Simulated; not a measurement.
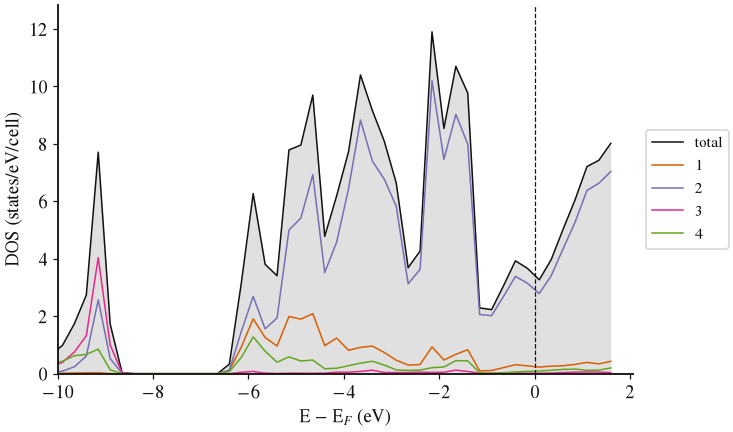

Density of states. Energies are counted from the Fermi level. The partial curves are projected on Löwdin-orthogonalised atomic shells.

System: SiMo₃, space group Pm-3n, 8 atoms in the cell.

Method: DFT with PBE, PAW plane waves, no spin polarisation, 7×7×7 k mesh.

### Assign each number in the legend. The candidates: Mo 4d, Mo 5s, Si 3p, Si 3s.

1 is Si 3p; 2 is Mo 4d; 3 is Si 3s; 4 is Mo 5s.

### Metal or insulator, and how many states lie at the Fermi level?

It is a metal. The density of states at the Fermi level is about 3.5 per eV and cell (mean within 0.25 eV), or 0.43 per atom.

The cell is at 10 GPa in this functional.

The run behind this (8 atoms in its input) needed 46 s on one thread (processor not recorded). The program was a development build.
